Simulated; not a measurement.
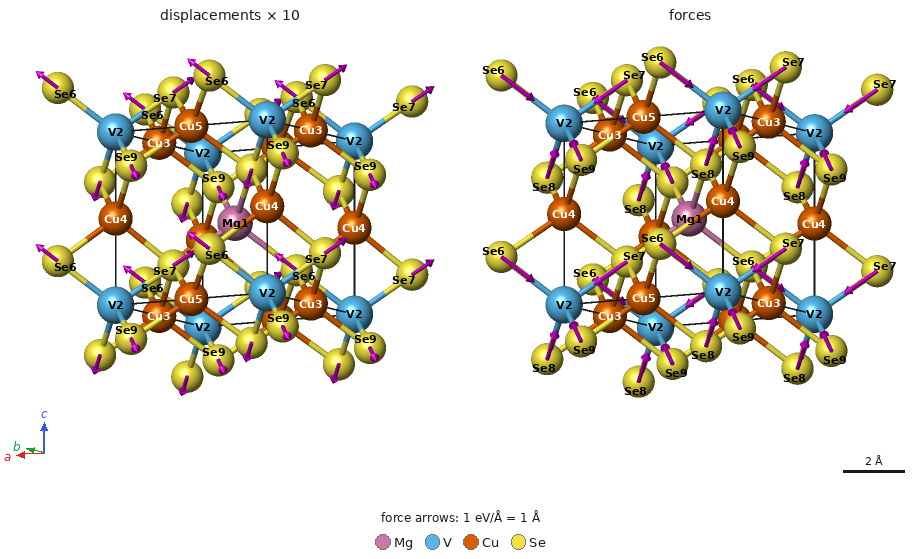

Left: solid MgVCu$_{3}$Se$_{4}$ (set up in P-43m) in its unrelaxed database cell, with purple arrows for the displacements applied to it (without the part that the change of the cell carries along). Right: the displaced structure with the computed forces. Besides, all lengths are scaled by +4.8 % (volume +15.1 %). Style: ball-and-stick. Shown: the cell of the calculation, from a free direction.

These are results of DFT PBE, scalar-relativistic, plane waves, PAW, not measurements. (plane-wave cutoff 420 eV; k-point mesh 6 × 6 × 6; occupations gaussian; smearing width 0.1 eV; collinear spin)

**Where do the forces point?**

The Se atoms are displaced by 0.09 Å relative to the cell: Se8 0.09 Å along [1 −1 −1]. No relaxation follows. It costs 115 meV per atom. The pressure goes from 0.2 to −7.2 GPa. The largest forces, 1.4 eV/Å, act on Se6, Se7, Se8 and Se9; on Se6 it points along [−1 −1 −1]. The forces point straight back along the displacements (cosine −1.00). The absolute magnetisation per cell goes from 2.42 to 2.98 μB (net moment 2.00 and 2.00 μB). Some distances before and after: Se–V 2.419 → 2.629 Å, Cu–Se 2.476 → 2.625 Å, Mg–Se 2.585 → 2.615 Å. The space group stays P-43m (No. 215).

Timing: of two timed runs behind this (PBE single point; inputs of 9 atoms), the shorter needed 3.6 min of wall time and the longer 3.9 min, on 2 threads of AMD EPYC (Zen 3). Launch command: `dft run input.yaml --threads 2 --pin off --max-ram 3584MiB --backend cpu --events-out ev --progress --plain --runs-dir out`. The hosts were shared with other jobs. The program was a development build.
